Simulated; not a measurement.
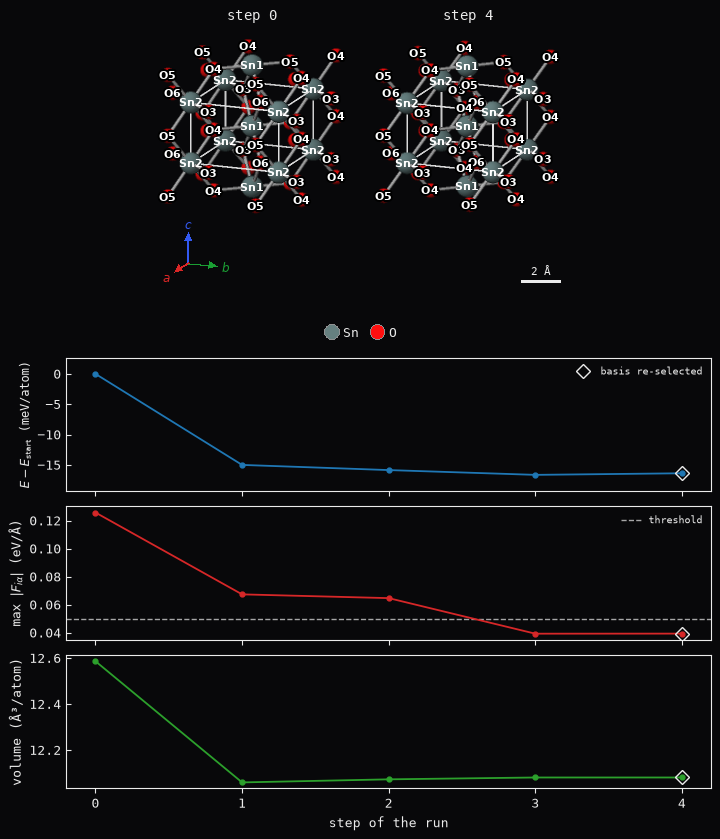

First and last geometry of a relaxation of crystalline SnO2 (set up in Pnnm) (coarse preliminary run), with the history of the run. Style: ball-and-stick. Shown: the cell of the calculation, slightly off an axis.

Method: DFT r2SCAN, scalar-relativistic, plane waves, PAW.

Input file:
```yaml
crystal:
  lattice:
    - [4.788004, 0.0, 0.0]
    - [0.0, 4.866582, 0.0]
    - [0.0, 0.0, 3.240898]
  atoms:
    - { symbol: Sn, position: [0.5, 0.5, 0.5] }
    - { symbol: Sn, position: [0.0, 0.0, 0.0] }
    - { symbol: O, position: [0.291855, 0.321042, 0.0] }
    - { symbol: O, position: [0.791855, 0.178958, 0.5] }
    - { symbol: O, position: [0.208145, 0.821042, 0.5] }
    - { symbol: O, position: [0.708145, 0.678958, 0.0] }
basis:
  ecutwfc: 500
kpoints:
  mp_grid: { grid: [4, 4, 6] }
hamiltonian:
  xc: r2scan
scf:
  occupations: { method: gaussian, width: 0.1 }
output:
  forces: true
  stress: true
  eigenvalues: true
relax:
  adjacent_minimum: "off"
  f_tol: 0.05
  max_steps: 80
  cell: { stress_tol: 0.5 }
```

Command:
```bash
dft run input.yaml --threads 2 --pin off --max-ram 5120MiB --backend cpu --events-out ev --progress --plain --runs-dir out
```

**Did the run converge, and what did it change?**

It converged. The largest moves relative to the cell, 0.092 Å, are those of O3, O4, O5 and O6. O3 goes along [1 −1 0]. Sn stays in place. The volume changes by −4.0 %, with a 4.788 → 4.759 Å (−0.6 %), b 4.867 → 4.759 Å (−2.2 %), c 3.241 → 3.200 Å (−1.2 %). Among the contacts that change: Sn1–O4 2.096 → 2.057 Å, Sn1–O3 2.092 → 2.067 Å. The space group, which depends on the tolerance, stays Pnnm (No. 58). The energy falls by 16.4 meV per atom in 3 accepted moves (4 points after the start). Largest force component: 0.13 eV/Å at the start, 0.039 eV/Å at the end. Pressure: −8.21 GPa at the start and 0.02 GPa at the end. The SCF was repeated once at an unchanged geometry on a basis and grid sized afresh for the cell, which shifted the energy by 0.3 meV per atom at most.

A run of the r2SCAN cell relaxation behind this (6 atoms in its input) took 39 s of wall time on 2 threads of Intel Xeon at 2.7 GHz, with a peak memory of 0.57 GiB. The host was shared with other jobs. The program was a development build.
